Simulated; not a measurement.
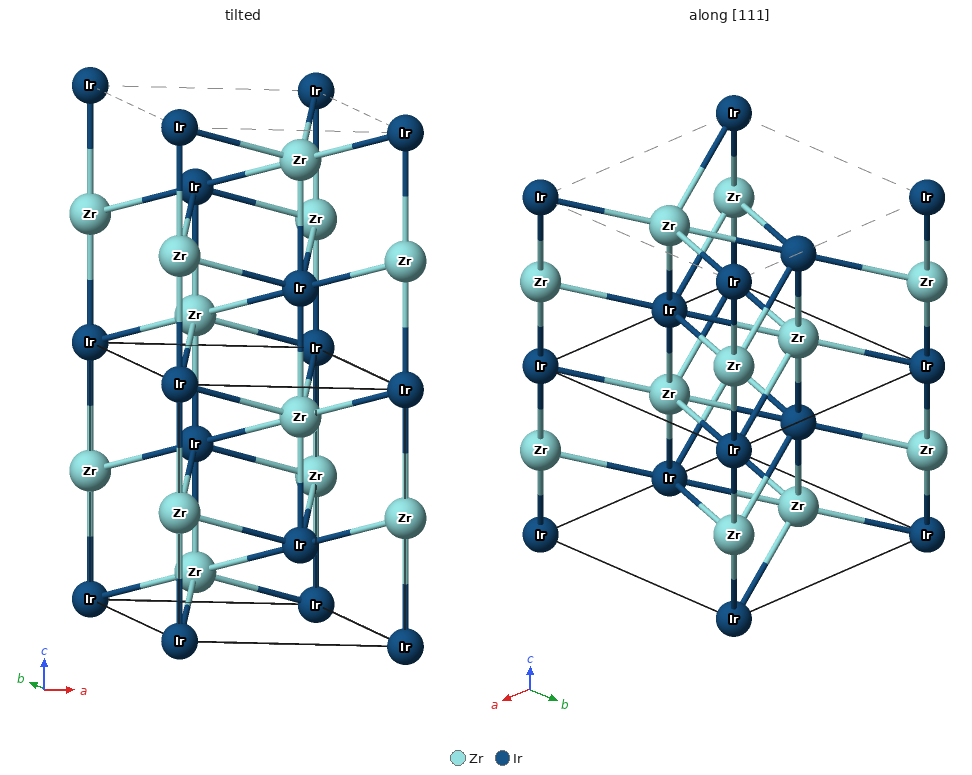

The figure gives a ball-and-stick picture of the atoms, viewed slightly off an axis and along [111]. A 1×1×2 array of cells is drawn; the conventional unit cell has the solid edges. Cell: a = 4.776 Å, b = 4.776 Å, c = 5.504 Å, α = 90.00°, β = 90.00°, γ = 120.00°.

Explain the picture.

- The solid is ZrIr.
- The structure has R-3m (No. 166) symmetry and a rhombohedral (trigonal R) lattice.
- Atoms per cell: 6 (3 Zr, 3 Ir).
- Around each Zr lie eight Ir in a cubic arrangement at about 2.8 to 2.9 Å. Ir bonds to eight Zr in a cubic arrangement at about 2.8 to 2.9 Å. Some metal-metal contacts may not be counted.
- The bonds build a three-dimensional framework.

It goes back to a structure as deposited in the Crystallography Open Database. The cell was then strained or its atoms displaced on purpose. It was run through an electronic-structure code as a DFT input.

The PBE single point behind this (2 atoms in its input) needed 15 s on one thread (processor not recorded). The command was `dft run input.yaml --threads 1 --pin off --max-ram 1331MiB --backend cpu --events-out ev --progress --plain --runs-dir out`. The program was a development build.
